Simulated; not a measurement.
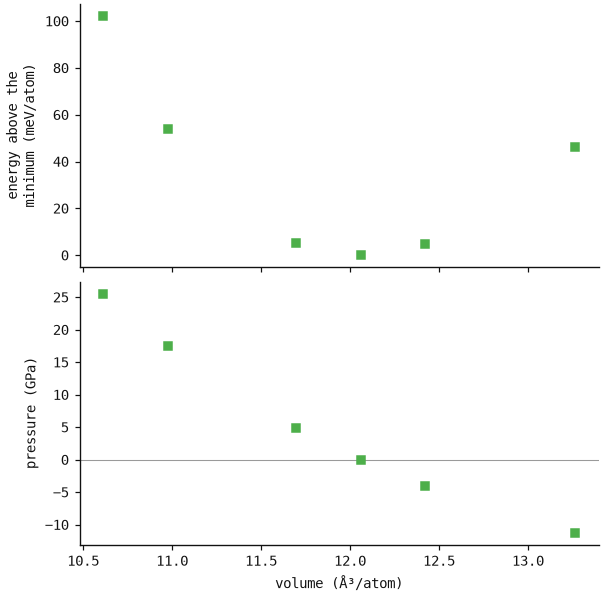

The picture above shows the energy above the minimum and pressure against volume for AlCu₄, space group P2_13 (No. 198).

Cell as given: a = 6.225 Å, b = 6.225 Å, c = 6.225 Å, α = 90.00°, β = 90.00°, γ = 90.00°; 20 atoms.

Calculation: third-order Birch-Murnaghan fit to density functional energies at scaled volumes of the given relaxed cell, shape and atoms relaxed at each volume (as far as symmetry leaves them free); energies count from the fitted minimum; plane waves with PAW datasets, Γ-centred k mesh. Level: PBEsol, no spin polarisation.

wave cutoff 420 eV; k mesh 6×6×6; occupations Gaussian; smearing width 0.1 eV.

The points at volume 11.336 Å³/atom and 12.783 Å³/atom are left out of the plot. What values does the calculation give there?

| volume (Å³/atom) | energy above the minimum (meV/atom) | pressure (GPa) |
| --- | --- | --- |
| 11.336 | 22.5 | 10.59 |
| 12.783 | 17.9 | −7.49 |

Wall times with 20 atoms in the input, where recorded: PBEsol relaxation (7 runs), 45 to 79 s each; PBEsol cell relaxation, 2.3 min. They ran on 4 threads of virtual AMD Turin (Zen 5). Each time covers all that its run computed. The hosts were shared, so the times are rough. The program was a development build.
